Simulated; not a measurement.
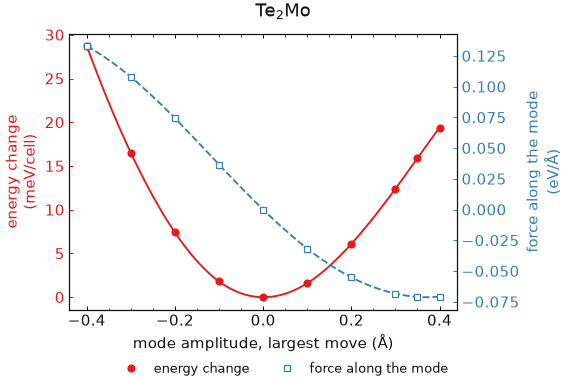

The plot gives the computed energy change and force along the mode against mode amplitude for Te₂Mo, space group P6_3/mmc (No. 194).

Starting cell:
```
CELL_PARAMETERS angstrom
3.55707 0.00000 0.00000
-1.77853 3.08051 0.00000
0.00000 0.00000 15.20472
ATOMIC_POSITIONS crystal
Te 0.33333 0.66667 0.63109
Te 0.66667 0.33333 0.13109
Te 0.33333 0.66667 0.86891
Te 0.66667 0.33333 0.36891
Mo 0.33333 0.66667 0.25000
Mo 0.66667 0.33333 0.75000
```

Displacement pattern for amplitude 1 (x, y, z for each atom, in the order of the cell):
```json
{"atom": "Te1", "x": "0.71", "y": "0.71", "z": "0.00"}
{"atom": "Te2", "x": "-0.71", "y": "-0.71", "z": "0.00"}
{"atom": "Te3", "x": "0.71", "y": "0.71", "z": "0.00"}
{"atom": "Te4", "x": "-0.71", "y": "-0.71", "z": "0.00"}
{"atom": "Mo5", "x": "-0.71", "y": "-0.71", "z": "0.00"}
{"atom": "Mo6", "x": "0.71", "y": "0.71", "z": "0.00"}
```

Method: a normal mode of the cell frozen into a crystal at growing amplitude, by plane-wave density functional theory with PAW datasets, free energies less that of the undisturbed cell; scalar-relativistic. Level: PBE, no spin polarisation.

```csv
setting,value
wave cutoff,420 eV
k mesh,12×12×2
occupations,Gaussian
smearing width,0.05 eV
k shift,"(0, 0, 0) (mesh steps)"
start,relaxed
```

### Is the given structure stable along this path?

Yes: the energy rises on both sides of the starting structure, which is therefore a minimum along this path.

### Read off the course of the force along the mode.

It falls from 0.1329 eV/Å at mode amplitude −0.40 Å to −0.0707 eV/Å at 0.40 Å, and changes sign near 0.00 Å.

Cost: 10 of the runs behind this (PBE single point; inputs of 6 atoms) took 6 to 20 s of wall time each (median 17 s), on 2 threads of Intel Xeon 6975P-C (Granite Rapids). Launch command: `dft run input.yaml --threads 2 --pin off --max-ram 5120MiB --backend cpu --events-out ev --progress --plain --runs-dir out`. The hosts were shared, and the program was a development build.
